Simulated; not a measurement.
# Energy of AlCo along a shift of atoms along one path

System: AlCo (P4mm, 2 atoms in the cell).
Method: DFT PBEsol, scalar-relativistic, plane waves, PAW, no spin polarisation.

The 8 runs differ only in the geometry, by a shift of atoms along one path in a fixed cell. The shift s is measured from run 5: Co2 moves along the Cartesian direction (1.00, 0.00, 0.00). The structure derives from a Materials Project entry.

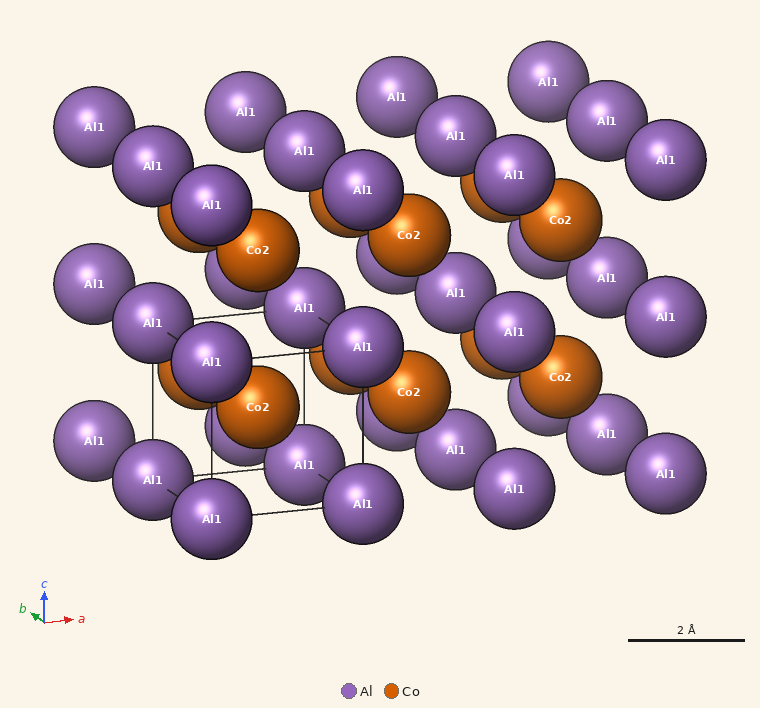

Figure 1. The structure of run 5 (spheres-only view of the cell of the calculation, set on other vectors, repeated 3 × 2 × 2, seen slightly off an axis; atoms are numbered from 1 in the order of the input).

### Input of run 5
```yaml
crystal:
  lattice:
    - [2.81940321, 0.0, 0.0]
    - [0.0, 2.81940321, 0.0]
    - [0.0, 0.0, 2.81940321]
  atoms:
    - { symbol: Al, position: [0.0, 0.0, 0.0] }
    - { symbol: Co, position: [0.5399020614, 0.5, 0.5] }
basis:
  ecutwfc: 420
kpoints:
  mp_grid: { grid: [16, 16, 16] }
hamiltonian:
  xc: pbesol
scf:
  occupations: { method: gaussian, width: 0.15 }
output:
  forces: true
  stress: true
  eigenvalues: true
```

Command:
```bash
dft run input.yaml --threads 1 --pin off --max-ram 2560MiB --backend cpu --events-out ev --progress --plain --runs-dir out
```

Run 2 differs from it as follows:
```diff
-    - { symbol: Co, position: [0.5399020614, 0.5, 0.5] }
+    - { symbol: Co, position: [0.4467972515, 0.5, 0.5] }
```

### Results, with one run withheld

| run | shift s of Co2 (Å) | free energy per atom, from the lowest run given (meV) | pressure (GPa) | force along the path (eV/Å) |
| --- | --- | --- | --- | --- |
| 1 | −0.4125 | 175.54 | 7.89 | 2.365 |
| 2 | −0.2625 | ? | ? | ? |
| 3 | −0.0750 | 0.00 | 0.82 | −0.298 |
| 4 | −0.0375 | 8.39 | 1.17 | −0.597 |
| 5 | 0.0000 | 22.37 | 1.74 | −0.894 |
| 6 | 0.0750 | 67.06 | 3.56 | −1.488 |
| 7 | 0.1125 | 97.72 | 4.80 | −1.783 |
| 8 | 0.1500 | 133.90 | 6.24 | −2.076 |

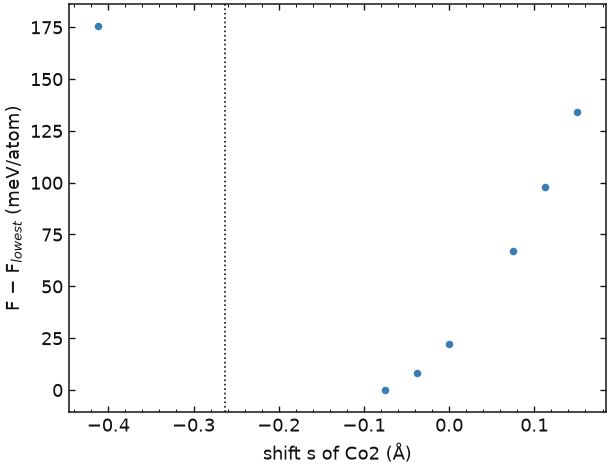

Figure 2. Free energy per atom of the runs given; the dotted line marks run 2.

What should run 2 give?

A cubic polynomial in the coordinate, fitted to the 7 runs given, misses them by at most 0.02 meV per atom. With x = s + 0.0268, it reads F = 11.826 + 341.15 x + 1978.9 x² − 15.66 x³ (meV per atom). At run 2 it gives 41.56 meV per atom, and the run itself gives 41.93. The slope of the fit gives a force −dF/ds of 1.189 eV/Å along the path (summed over the atoms that move), and the printed forces give 1.192 eV/Å. The fit has its minimum at s = −0.1129 Å.

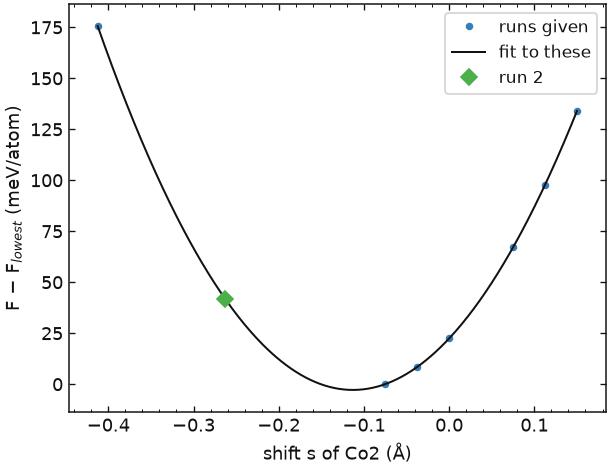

Figure 3. The fit and the withheld run.

### Output, shortened to warnings, some set-up lines, iterations and results (run 2)
```
Basis set: ecut = 420 eV, 461 PW (Γ), exchange–correlation on 40×40×40 points (8 copies of the dense FFT grid, shifted against one another)
Symmetry: 8 space group operations
k-points: 405 of 4096 (time reversal used)
Initial density: superposition of atomic densities (neutral atoms: chi_scale 0, normalization atom), corrected by the library's trained network
[...]
SCF iter   1: F=—  HF=-5618.700161 eV  |F-HF|=—  |Δ(HF+E_count)|=         —  Δρ=2.74e-2  dr2=1.03e-1  ethr=1.77e-3  ⟨swp⟩=4.1  Hψ=25949  notcnv=0
SCF iter   2: F=—  HF=-5618.690539 eV  |F-HF|=—  |Δ(HF+E_count)|=   9.62e-3  Δρ=1.20e-2  dr2=2.26e-2  ethr=5.16e-4  ⟨swp⟩=1.7  Hψ=9328  notcnv=0  defer=9
SCF iter   3: F=—  HF=-5618.688102 eV  |F-HF|=—  |Δ(HF+E_count)|=   2.44e-3  Δρ=1.60e-3  dr2=4.11e-4  ethr=1.13e-4  ⟨swp⟩=1.0  Hψ=5679  notcnv=0  defer=9
SCF iter   4: F=—  HF=-5618.688063 eV  |F-HF|=—  |Δ(HF+E_count)|=   3.92e-5  Δρ=1.97e-4  dr2=1.14e-6  ethr=2.05e-6  ⟨swp⟩=1.6  Hψ=6325  notcnv=0  defer=9
SCF iter   5: F=—  HF=-5618.688070 eV  |F-HF|=—  |Δ(HF+E_count)|=   6.69e-6  Δρ=1.09e-5  dr2=2.34e-8  ethr=5.72e-9  ⟨swp⟩=2.2  Hψ=8561  notcnv=0  defer=9
SCF iter   6: F=-5618.688070 eV  HF=-5618.688070 eV  |F-HF|=3.80e-10  |Δ(HF+E_count)|=   5.43e-9  Δρ=1.62e-6  dr2=4.97e-10  ethr=1.17e-10  ⟨swp⟩=2.5  Hψ=19640  notcnv=0
SCF 1 converged in 6 iterations: F = -5618.688070 eV  dr2 = 4.97e-10
SCF converged after 6 iterations
Free energy (F): -5618.688070 eV
Harris-Foulkes:  -5618.688070 eV  (|F-HF|=3.80e-10)
Internal energy: -5618.678989 eV  (E = F + TS)
E sigma→0 (E₀):  -5618.683529 eV
Entropy (-TS):   -0.009081 eV (-4.540 meV/atom)
Fermi energy:    14.896388 eV
--- Per-component energies (eV) ---
  E_band       = -275.514247
  E_kinetic    = 485.450039
  E_local      = -3636.385547  (includes V_loc(G=0)·N_el)
  E_nonlocal   = 468.783162
  E_hartree    = 1570.219171
  E_xc         = -199.827405
  E_vxc        = -237.152250  (∫ρ·V_xc dr)
  E_paw        = -1940.609006  (= ΣΔE_a)
  E_vpaw       = -496.646931  (= ΣTr[D̂ρ^β])
  E_aug_tail   = 0.000084  (compensation charges beyond the density's cutoff)
  E_ewald      = -2366.517046
  E_core_change = 0.207558  (= ΣΔE_core)
  E_smearing   = -0.009081  (= −TS)
  E_closure    = -0.000000  (closes the sum)
  Σ components = -5618.688070   (vs F -5618.688070, Δ=0.00e0)
--- Forces (eV/Å), atoms counted from 1 ---
  atom   1  Al    -1.19176984    -0.00000000     0.00000000
  atom   2  Co     1.19177157     0.00000000     0.00000000
  max |Σ_I F_I| component: 1.73e-6 eV/Å
--- Stress (GPa, compression-positive) ---
        1.553879      -0.000000       0.000000
       -0.000000       3.036181       0.000000
        0.000000       0.000000       3.036181
  P = ⅓ Tr σ = 2.5421 GPa (25.421 kbar)
```

Notes: The run has no spin polarisation, so a magnetic state may lie lower.

Time and hardware: 8 timed runs behind this (PBEsol single point; inputs of 2 atoms) took 8.8 to 11 s of wall time each (median 9.9 s), on one thread of virtual AMD Turin (Zen 5). The hosts were shared, and the program was a development build.
